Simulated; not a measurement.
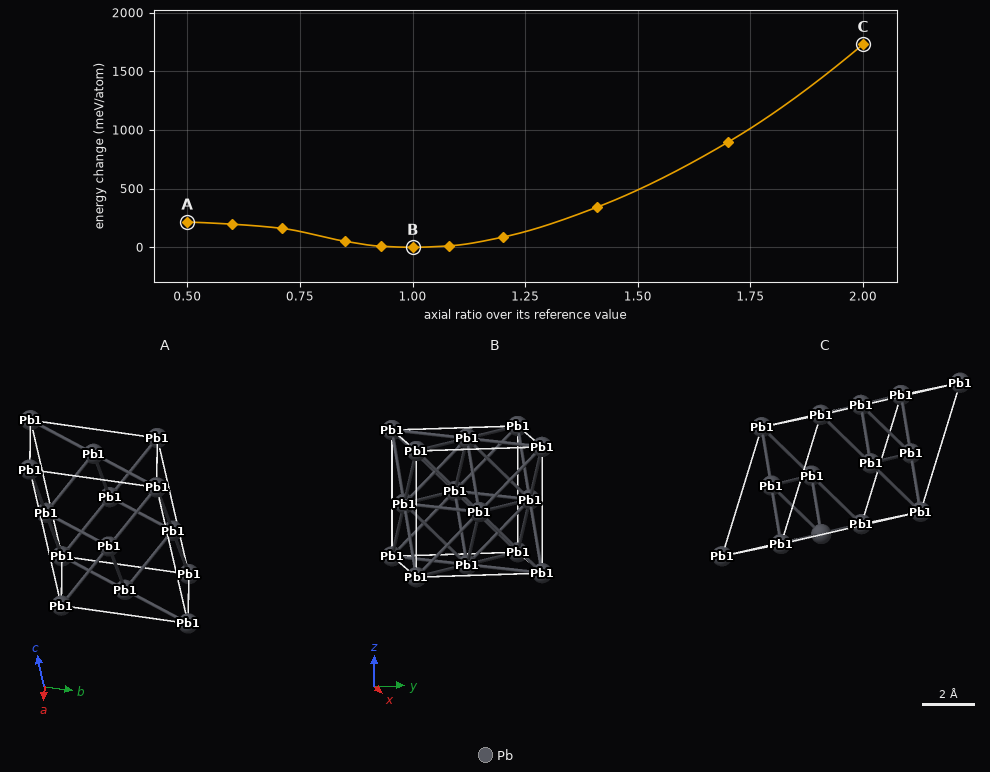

Energy scan for solid Pb (Fm-3m), in which the ratio of the cell's length along [111] to its lengths across, counted as 1 for the reference, is changed at fixed volume (a trigonal path), with the atoms kept at their fractional coordinates. x, y and z are the Cartesian axes of the input. The lettered frames are marked on the plot. Style: ball-and-stick. Shown: the conventional cell (4 times the calculation's cell), slightly off an axis. Lengths and directions refer to the drawn axes.

Method: DFT PBEsol, scalar-relativistic, plane waves, PAW. (plane-wave cutoff 420 eV; k-point mesh 18 × 18 × 18; occupations gaussian; smearing width 0.15 eV; no spin polarisation). Energies (free energies at the smearing named) are counted from the cell as listed in its source, which wasn't relaxed.

Read off the main features of the energy profile.

Answer. The lowest computed point lies at the relative ratio 1.00 (0 meV/atom). The distortion takes the space group from Fm-3m to R-3m, except for Pm-3m at 0.50. At the relative ratio 2.00 the cell of the drawing goes a 4.940 → 5.545 Å, b 4.940 → 5.545 Å, c 4.940 → 5.545 Å, α 90.0° → 60.0°, β 90.0° → 60.0°, γ 90.0° → 60.0°.

Timing: 11 of the runs behind this (PBEsol single point) needed 3.9 to 14 s of wall time each (median 11 s), on one thread of Arm Neoverse V1. Launch command: `dft run input.yaml --threads 1 --pin off --max-ram 2560MiB --backend cpu --events-out ev --progress --plain --runs-dir out`. The hosts were shared, and the program was a development build.
